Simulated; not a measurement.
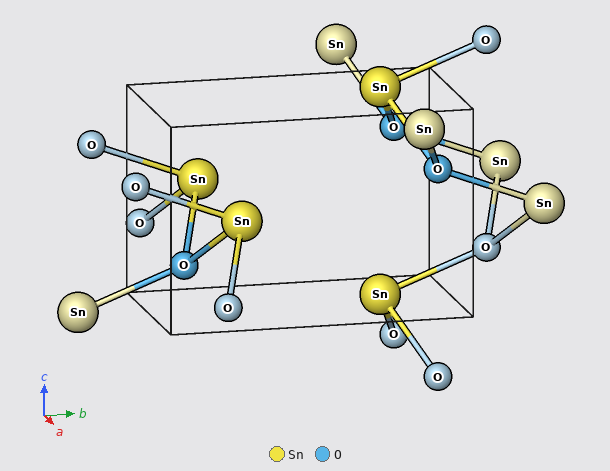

Figure: ball-and-stick view slightly off an axis. Atoms at the boundary of the conventional unit cell (the box) are drawn once for each face, edge or corner they touch. The bonded neighbours beyond the faces are included, in fainter colours. Cell: a = 3.35 Å, b = 5.71 Å, c = 3.92 Å, α = 90.00°, β = 90.00°, γ = 90.00°.

The starting point was a structure listed in the Materials Project. Earlier steps of the study may have refined or changed the cell and positions. It was run through an electronic-structure code as a DFT input.

**Describe the crystal.**

The material is SnO. The symmetry is that of Pmn2_1 (No. 31), on a primitive orthorhombic lattice. Content of the cell: 2 Sn, 2 O (Z = 2). Sn is linked to three O in a trigonal pyramidal arrangement at about 2.1 Å. The neighbours of O are three Sn in a trigonal pyramidal arrangement at about 2.1 Å. The contacts within bonding distance build SnO layers parallel to (010).

Run with DFT r2SCAN, scalar-relativistic, plane waves, PAW and these settings: plane-wave cutoff 500 eV, k-points on an 8×6×6 grid, Gaussian smearing of 0.02 eV, no spin polarisation.

**Classify it as metallic or gapped, with the value.**

A semiconductor at this level, with a gap of 1.61 eV, indirect.

**How charged are the atoms, by the Bader scheme?**

Sn +1.32 e; O -1.32 e.

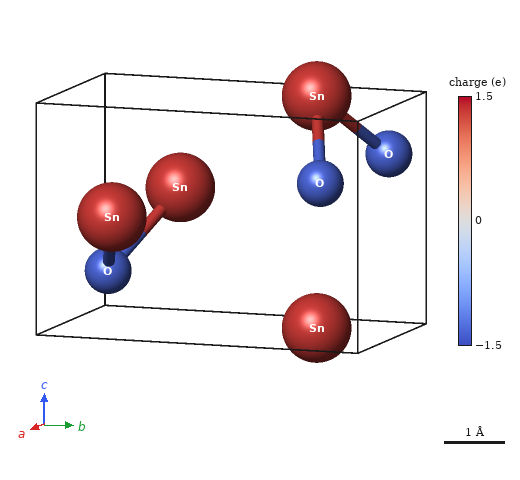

The atoms coloured by those charges. The run's cell of 4 atoms is drawn.

**Has the structure come to rest?**

No. The largest force is 0.56 eV/Å, on Sn. The pressure is -1.7 GPa, so the cell would contract. The stress isn't hydrostatic: its largest component is 2.4 GPa in size.

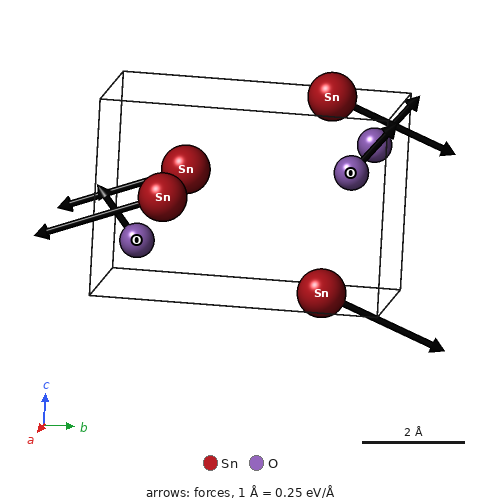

The forces as arrows. The run's cell of 4 atoms is drawn.

The r2SCAN single point behind this (4 atoms in its input) took 5.1 min on one thread of Intel Xeon at 2.5 GHz (Skylake/Cascade Lake), with a peak memory of 0.67 GiB. Command: `dft run input.yaml --threads 1 --pin off --max-ram 2560MiB --backend cpu --events-out ev --progress --plain --runs-dir out`. The host was shared, and the program was a development build.
